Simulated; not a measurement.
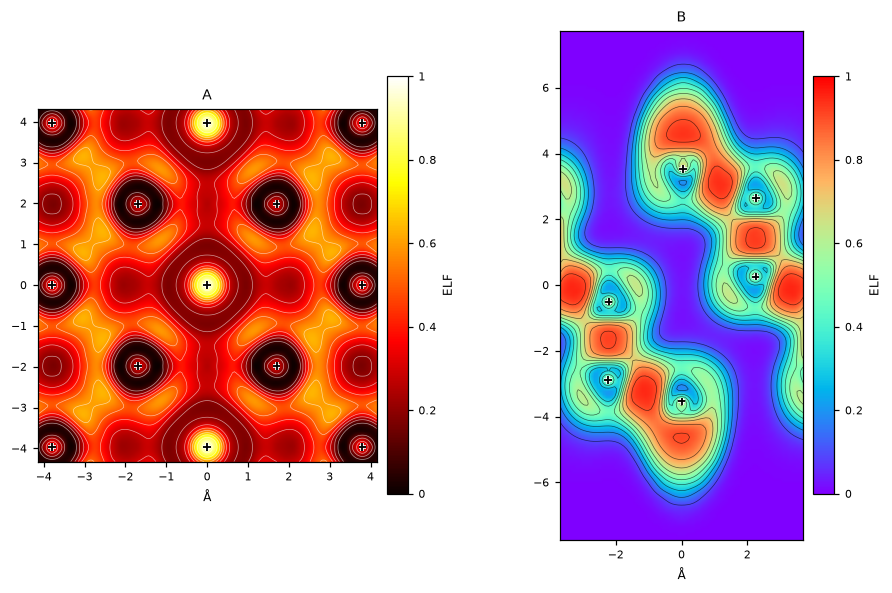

The electron localisation function of 2 systems, each on a plane through atoms (crosses mark nuclei in the plane).

The calculation used an electronic-structure code, DFT PBE, scalar-relativistic, plane waves, PAW.

System 1: Si (slab), the (110) plane of the calculation cell, a cut from vacuum to vacuum. Not relaxed (largest force component 1.0 eV/Å).

System 2: Al3Cu, the (110) plane of the conventional cell. Space group P4/mmm; a structure from a database of computed crystals, not necessarily the ambient phase; changed on purpose from its base cell (uniaxial strain along c, a, b and atoms relaxed: -1.0 %); computed without spin polarisation.

```
CELL_PARAMETERS angstrom
2.80860 0.00000 0.00000
0.00000 2.80860 0.00000
0.00000 0.00000 7.59904
ATOMIC_POSITIONS crystal
Al 0.00000 0.00000 0.50000
Al 0.50000 0.50000 0.22356
Al 0.50000 0.50000 0.77644
Cu 0.00000 0.00000 0.00000
```

Which map belongs to which system?

Answer. Panel A is system 2, Al3Cu: the plane holds Al and Cu. Al–Cu (2.61 Å): the ELF is about 0.45 at the midpoint. Panel B is system 1, Si: the plane holds Si. Si–Si (2.33 Å): the ELF peaks at about 0.95 between the atoms.

Wall times: PBE single point (6 atoms), 7.7 s on 4 threads of Intel Xeon Platinum 8259CL (Skylake/Cascade Lake); PBE cell relaxation (4 atoms), 33 s on one thread of Intel Xeon 6975P-C (Granite Rapids). Each time covers all that its run computed. The hosts were shared with other jobs. The program was a development build.
